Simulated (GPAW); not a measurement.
# Pb (Im-3m) in GPAW: notebook

One crystal, Pb, is run at these levels: PBE; tasks: single point, electron localisation function.

Everything below comes from runs of GPAW 26.7.0. Logs are shortened: lines on timing, memory, paths and dates and some standing lists are left out, and cuts for length are marked. The log counts tension as positive stress, the text compression.

## (1) The crystal as given

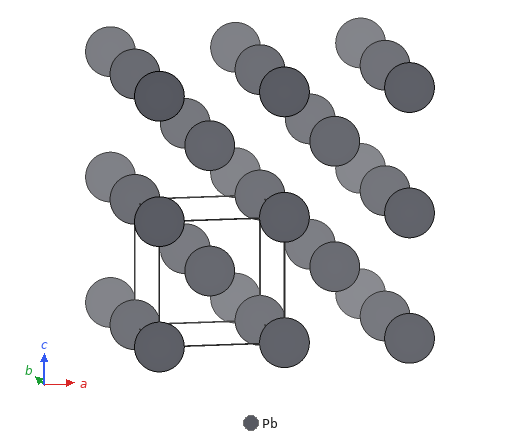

The structure, seen slightly off an axis (lead dark grey).

This isn't the form of Pb at room conditions, which is fcc.

## (2) Single point, PBE, collinear spin, ferromagnetic start

The input, run.py:

```python
from ase.io import read
from gpaw.dft import DFT

atoms = read('POSCAR')
atoms.set_initial_magnetic_moments([0.5])

dft = DFT(atoms,
          mode='fd',
          h=0.16,
          xc='PBE',
          kpts={'size': (9, 9, 9), 'gamma': True},
          occupations={'name': 'fermi-dirac', 'width': 0.05, 'fixmagmom': True},
          nbands=14,
          convergence={'density': 1e-05, 'energy': 1e-05},
          maxiter=150,
          txt='gpaw.txt')
print(f'Energy: {dft.calculate_energy():.6f} eV')
print('Forces (eV/A):')
print(dft.calculate_forces().round(4))
print('Moments:', dft.magmoms()[1].round(3))
dft.write_gpw_file('gs.gpw')
```

The input, POSCAR:

```
Pb
1.0
   -1.9796595667      1.9796595667      1.9796595667
    1.9796595667     -1.9796595667      1.9796595667
    1.9796595667      1.9796595667     -1.9796595667
Pb
1
Direct
    0.0000000000      0.0000000000      0.0000000000
```

Potentials or basis: GPAW PAW data sets (gpaw-data 1.2.1), fd.

On the command line:

```bash
> OMP_NUM_THREADS=1 python run.py
```

gpaw.txt:

```text
Diagonalizing LCAO Hamiltonian
Converting LCAO to fd mode

       Pb

Atoms  # Å, Bohr magnetons
|   | symbol |        x |        y |        z |    initial magnetic moments |
|---|--------|----------|----------|----------|-----------------------------|
| 0 |     Pb | 0.000000 | 0.000000 | 0.000000 | ( 0.0000,  0.0000,  0.5000) |

Unit cell  # Å
| periodic |         x |         y |         z |  lengths |     angles |
|----------|-----------|-----------|-----------|----------|------------|
|      yes | -1.979660 |  1.979660 |  1.979660 | 3.428871 | 109.471221 |
|      yes |  1.979660 | -1.979660 |  1.979660 | 3.428871 | 109.471221 |
|      yes |  1.979660 |  1.979660 | -1.979660 | 3.428871 | 109.471221 |

Number of symmetries: 48
Symmetry operations  # r_c * U_cc + t_c -> r_c
|    | kind |            matrix            |
|----|------|------------------------------|
|  0 |  σ   |  1, 1, 1,  0, 0,-1,  0,-1, 0 |
|  1 |  C4  |  1, 1, 1,  0, 0,-1, -1, 0, 0 |
|  2 |  C2  |  1, 1, 1,  0,-1, 0,  0, 0,-1 |
|  3 |  S6  |  1, 1, 1,  0,-1, 0, -1, 0, 0 |
|  4 |  S6  |  1, 1, 1, -1, 0, 0,  0, 0,-1 |
|  5 |  C4  |  1, 1, 1, -1, 0, 0,  0,-1, 0 |
|  6 |  E   |  1, 0, 0,  0, 1, 0,  0, 0, 1 |
|  7 |  σ   |  1, 0, 0,  0, 1, 0, -1,-1,-1 |
|  8 |  σ   |  1, 0, 0,  0, 0, 1,  0, 1, 0 |
|  9 |  C3  |  1, 0, 0,  0, 0, 1, -1,-1,-1 |
| 10 |  C3  |  1, 0, 0, -1,-1,-1,  0, 1, 0 |
| 11 |  σ   |  1, 0, 0, -1,-1,-1,  0, 0, 1 |
| 12 |  σ   |  0, 1, 0,  1, 0, 0,  0, 0, 1 |
| 13 |  C2  |  0, 1, 0,  1, 0, 0, -1,-1,-1 |
| 14 |  C3  |  0, 1, 0,  0, 0, 1,  1, 0, 0 |
| 15 |  S4  |  0, 1, 0,  0, 0, 1, -1,-1,-1 |
| 16 |  S4  |  0, 1, 0, -1,-1,-1,  1, 0, 0 |
| 17 |  C3  |  0, 1, 0, -1,-1,-1,  0, 0, 1 |
| 18 |  C3  |  0, 0, 1,  1, 0, 0,  0, 1, 0 |
| 19 |  S4  |  0, 0, 1,  1, 0, 0, -1,-1,-1 |
| 20 |  σ   |  0, 0, 1,  0, 1, 0,  1, 0, 0 |
| 21 |  C3  |  0, 0, 1,  0, 1, 0, -1,-1,-1 |
| 22 |  C2  |  0, 0, 1, -1,-1,-1,  1, 0, 0 |
| 23 |  S4  |  0, 0, 1, -1,-1,-1,  0, 1, 0 |
| 24 |  C4  |  0, 0,-1,  1, 1, 1,  0,-1, 0 |
| 25 |  σ   |  0, 0,-1,  1, 1, 1, -1, 0, 0 |
| 26 |  S6  |  0, 0,-1,  0,-1, 0,  1, 1, 1 |
| 27 |  C2  |  0, 0,-1,  0,-1, 0, -1, 0, 0 |
| 28 |  C4  |  0, 0,-1, -1, 0, 0,  1, 1, 1 |
| 29 |  S6  |  0, 0,-1, -1, 0, 0,  0,-1, 0 |
| 30 |  S6  |  0,-1, 0,  1, 1, 1,  0, 0,-1 |
| 31 |  C4  |  0,-1, 0,  1, 1, 1, -1, 0, 0 |
| 32 |  C4  |  0,-1, 0,  0, 0,-1,  1, 1, 1 |
| 33 |  S6  |  0,-1, 0,  0, 0,-1, -1, 0, 0 |
| 34 |  σ   |  0,-1, 0, -1, 0, 0,  1, 1, 1 |
| 35 |  C2  |  0,-1, 0, -1, 0, 0,  0, 0,-1 |
| 36 |  C2  | -1, 0, 0,  1, 1, 1,  0, 0,-1 |
| 37 |  S6  | -1, 0, 0,  1, 1, 1,  0,-1, 0 |
| 38 |  S6  | -1, 0, 0,  0, 0,-1,  1, 1, 1 |
| 39 |  C2  | -1, 0, 0,  0, 0,-1,  0,-1, 0 |
| 40 |  C2  | -1, 0, 0,  0,-1, 0,  1, 1, 1 |
| 41 |  i   | -1, 0, 0,  0,-1, 0,  0, 0,-1 |
| 42 |  S4  | -1,-1,-1,  1, 0, 0,  0, 1, 0 |
| 43 |  C3  | -1,-1,-1,  1, 0, 0,  0, 0, 1 |
| 44 |  C3  | -1,-1,-1,  0, 1, 0,  1, 0, 0 |
| 45 |  σ   | -1,-1,-1,  0, 1, 0,  0, 0, 1 |
| 46 |  S4  | -1,-1,-1,  0, 0, 1,  1, 0, 0 |
| 47 |  C2  | -1,-1,-1,  0, 0, 1,  0, 1, 0 |

BZ-sampling:
  Number of BZ points: 729
  Number of IBZ points: 35

  Monkhorst-Pack size: [9, 9, 9]
  Monkhorst-Pack shift: [0, 0, 0]

K-points  # in reciprocal-cell coordinates
|     |                                coordinates |     weight |
|-----|--------------------------------------------|------------|
|   0 | (  0.00000000,   0.00000000,   0.00000000) | 0.00137174 |
|   1 | (  0.11111111,   0.00000000,   0.00000000) | 0.01646091 |
|   2 | (  0.11111111,   0.11111111,  -0.11111111) | 0.00823045 |
|   3 | (  0.22222222,   0.00000000,  -0.11111111) | 0.03292181 |
|   4 | (  0.22222222,   0.00000000,   0.00000000) | 0.01646091 |
|   5 | (  0.22222222,   0.11111111,  -0.11111111) | 0.03292181 |
|   6 | (  0.22222222,   0.22222222,  -0.22222222) | 0.00823045 |
|   7 | (  0.33333333,  -0.11111111,  -0.11111111) | 0.01097394 |
|   8 | (  0.33333333,   0.00000000,  -0.11111111) | 0.06584362 |
|   9 | (  0.33333333,   0.00000000,   0.00000000) | 0.01646091 |
| ... |                                            |            |
|  34 | (  0.44444444,   0.44444444,   0.44444444) | 0.01097394 |

Uniform wave function grid shape: (np.int64(16), np.int64(16), np.int64(16))
Spin-components: 2 (collinear spins)
Bands:           14
Projectors:      6
Spin-degeneracy: 1
Datatype:        complex128

Density:
  Valence electrons: 14.0
  Components: 2
  Grid points: [16 16 16]
  Charge: 0.0  # |e|

Potential:
  Grid points: [16 16 16]

species:
  Pb:
    name:    Lead
    Z:       82.0
    valence: 14
    core:    68
    charge:  0.0  # [|e|]
    compensation charges:
      type: gauss
      rc: 0.38  # [Å]
      lmax: 2
    cutoffs:
      filter: 2.36  # [Å]
      core: 2.43  # [Å]
    projectors
    | kind |    occ | energy [eV] | rcut [Å] |
    |------|--------|-------------|----------|
    |   6s |  2.000 |     -11.969 |    1.259 |
    |   6p |  2.000 |      -3.506 |    1.275 |
    |   5d | 10.000 |     -21.211 |    1.217 |
    |    s |        |      15.243 |    1.259 |
    |    p |        |      23.705 |    1.275 |
    |    d |        |       6.001 |    1.217 |

    Using partial waves for Pb as LCAO basis

Reference energy: -567274.463364  # eV

eigensolver:
  PPCG
  Converge bands: occupied
  niter=2

density mixing:
  MSR1-Mixer
  Pratt-step length: 0.05
  Maximum mixing coefficient: 0.75
  Old densities: 10
  SVD Regularization: 0.005
  Good broyden scale: 1.0
  Trust region scale: 1.0
  Backstep threshold: 4.0
  History deletion threshold: 6.0
  Fourier metric: weight=20.0, sigma=0.015

occupation numbers:
  Fixed magnetic moment: 0.500
  Fermi-Dirac:
    width: 0.0500  # eV

FastPoissonSolver using
    Stencil: 8*3+1=25 point O(h^6) finite-difference Laplacian
    FFT axes: [np.int64(0), np.int64(1), np.int64(2)]
    FST axes: []

xc functional:
  name: PBE with 2 nearest neighbor stencil
interpolation: tri-quintic # 5. degree polynomial

convergence criteria:
- Maximum integral of absolute [dens]ity change: 1e-05 electrons / valence electron
- Maximum [total energy] change in last 3 cyles: 1e-05 eV / valence electron
- Maximum integral of absolute [eigenst]ate change: 4e-08 eV^2 / valence electron
maximum number of iterations: 150

SCF iterations
|iter     | |      energy | eigst |  dens |  magmom |
|---------|-|-------------|-------|-------|---------|
|iter:   1| |   -3.680733 | +0.29 |       |  +0.4890|
|iter:   2| |   -3.689238 | -1.09 | -1.73 |  +0.4895|
|iter:   3| |   -3.679196 | -1.67 | -1.76 |  +0.4964|
|iter:   4| |   -3.679396 | -2.56 | -2.20 |  +0.4986|
|iter:   5| |   -3.679554 | -3.10 | -2.58 |  +0.5001|
|iter:   6| |   -3.679575 | -3.83 | -3.47 |  +0.5000|
|iter:   7| |   -3.679582c| -4.33 | -3.86 |  +0.5000|
|iter:   8| |   -3.679583c| -4.91 | -4.23 |  +0.5000|
|iter:   9| |   -3.679584c| -5.43 | -4.62 |  +0.5000|
|iter:  10| |   -3.679584c| -5.96 | -5.27c|  +0.5000|
|iter:  11| |   -3.679584c| -6.49 | -5.32c|  +0.5000|
|iter:  12| |   -3.679584c| -6.96 | -5.67c|  +0.5000|
|iter:  13| |   -3.679584c| -7.50c| -5.80c|  +0.5000|
SCF steps: 13
Energy contributions relative to reference atoms: (reference = -567274.463364)

Energy contributions:
  Kinetic:           8.399644
  Coulomb:          -8.396895
  Zero:              0.070925
  External:          0.000000
  Xc:               -3.750461
  Entropy:          -0.005594
  Spinorbit:         0.000000
  ----------------------------
  Free energy:      -3.682381
  Extrapolated:     -3.679584

Forces  # eV/Ang
|       x |       y |        z |
|---------|---------|----------|
| 0.00000 | 0.00000 | -0.00000 |  # Pb   0

Total magnetic moment: (0.000000, 0.000000, 0.500000)

Local magnetic moments
|        x |        y |        z |
|----------|----------|----------|
| 0.000000 | 0.000000 | 0.146105 |  # Pb   0

Writing to gs.gpw (mode='')

  __  _  _
 | _ |_)|_||  |
 |__||  | ||/\| - 26.7.0

Input parameters:
  mode=FD(),
  convergence={'density': 1e-05, 'energy': 1e-05},
  h=0.16,
  kpts=MonkhorstPack(size=(9, 9, 9), gamma=True),
  maxiter=150,
  nbands=14,
  occupations=Occupations(name='fermi-dirac', width=0.05, fixmagmom=True),
  xc=XC(name='PBE')
# Writing to gs.gpw (mode='')
```

It took 38 s on 1 thread of Arm Neoverse V2, shared host; peak memory 0.23 GiB.

What came out:

- Free energy: -3.6824 eV
- Net moment: 0.50 μB per cell
- Site moments: Pb +0.15 μB

Caveat: the real-space grid adds noise to forces; the gap line of the log is wrong at fixed moment; the total moment is fixed, so each spin has its own Fermi level. The run has no spin-orbit coupling, so splittings on Pb are missing.

## (3) Electron localisation function, PBE

The input, run.py:

```python
from ase import Atoms
from ase.dft.bandgap import bandgap
from ase.io import write
from ase.units import Bohr, GPa
from gpaw import GPAW, PW
from gpaw.elf import elf_from_dft_calculation

atoms = Atoms(['Pb'],
              cell=[[-1.9796595667, 1.9796595667, 1.9796595667],
                    [1.9796595667, -1.9796595667, 1.9796595667],
                    [1.9796595667, 1.9796595667, -1.9796595667]],
              scaled_positions=[[0.0, 0.0, 0.0]],
              pbc=True)

calc = GPAW(mode=PW(600),
            xc='PBE',
            kpts={'size': (9, 9, 9), 'gamma': True},
            occupations={'name': 'fermi-dirac', 'width': 0.05},
            nbands=14,
            convergence={'density': 1e-05, 'energy': 1e-05},
            maxiter=150,
            txt='gpaw.txt')
atoms.calc = calc
energy = atoms.get_potential_energy()
forces = atoms.get_forces()
stress = atoms.get_stress()
calc.write('gs.gpw')
write('result.traj', atoms)
print(f'Energy: {energy:.6f} eV')
print('Forces (eV/A):')
print(forces.round(4))
print('Stress (GPa):', (stress / GPa).round(3))
print('Fermi level:', round(calc.get_fermi_level(), 4), 'eV')
print(f'Gap: {bandgap(calc)[0]:.4f} eV, direct: {bandgap(calc, direct=True)[0]:.4f} eV')

# fields on the real-space grid
write('density.cube', atoms, data=calc.get_pseudo_density() * Bohr**3)
write('potential.cube', atoms, data=calc.get_electrostatic_potential())
write('elf.cube', atoms, data=elf_from_dft_calculation(calc).data)
```

Potentials or basis: GPAW PAW data sets (gpaw-data 1.2.1), pw.

On the command line:

```bash
> OMP_NUM_THREADS=1 python run.py
```

Run time: 6.3 s. Hardware: 1 thread of Arm Neoverse V2, shared host; peak memory 0.14 GiB.

The run converged. Its results:

| Item | Value |
| --- | --- |
| Free energy | -3.7597 eV |
| Pressure | 0.5 GPa |
| Band gap on the k mesh | none (metal or under the smearing width) |

Levels at points of the mesh, in eV from the Fermi level:
| k point | band 5 | band 6 | band 7 | band 8 | band 9 | band 10 |
| --- | --- | --- | --- | --- | --- | --- |
| (0.00, 0.00, 0.00) | -16.93 | -11.59 | 7.36 | 7.36 | 7.36 | 11.12 |

The maps below are laid out on the conventional cell.

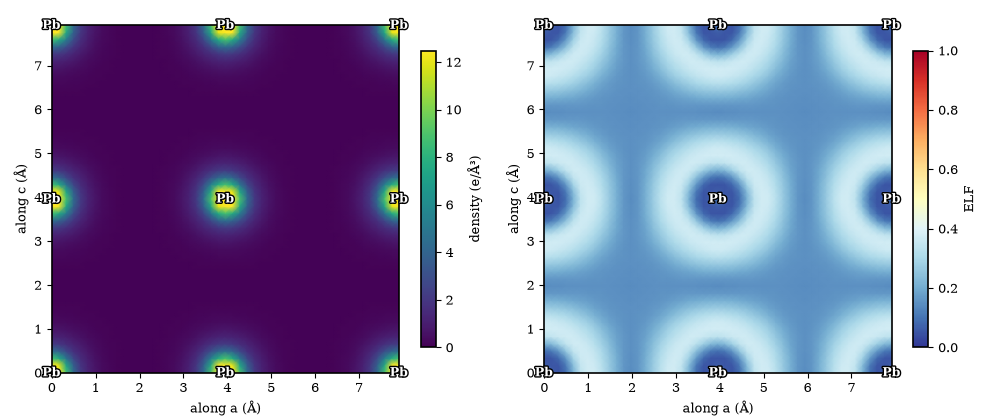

Density (left) and ELF (right) in the ac plane at y = 0.000 (fractional), which holds Pb. Only atoms in the plane are labelled; the density scale stops at 12.48 e/Å³. Both are smooth PAW fields of the valence electrons: close to the nuclei they are not physical.
